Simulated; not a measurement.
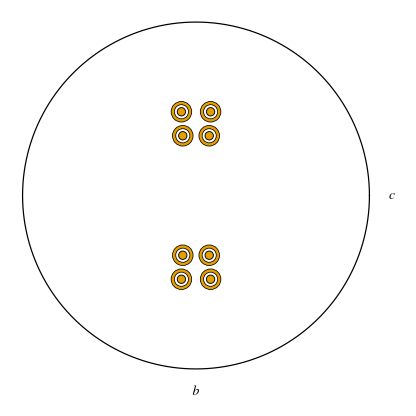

Stereographic projection: filled dots lie in the upper hemisphere, open rings in the lower. The a axis points at the viewer. The poles are all faces of one general form. Computed from the symmetry operations of a computed or model structure of composition Zr2Cu.

Which point group is this?

4/mmm (D4h), order 16, tetragonal system: one fourfold axis, four twofold axes, five mirror planes, an inversion centre.

Can such a crystal be piezoelectric, pyroelectric or chiral?

It is centrosymmetric, so neither piezoelectric nor pyroelectric; it is not chiral.

Cost: the calculation behind this (3 atoms in its input) took 52 s (wall time) on one thread of Intel Xeon 6975P-C (Granite Rapids). The host was shared, and the program was a development build.
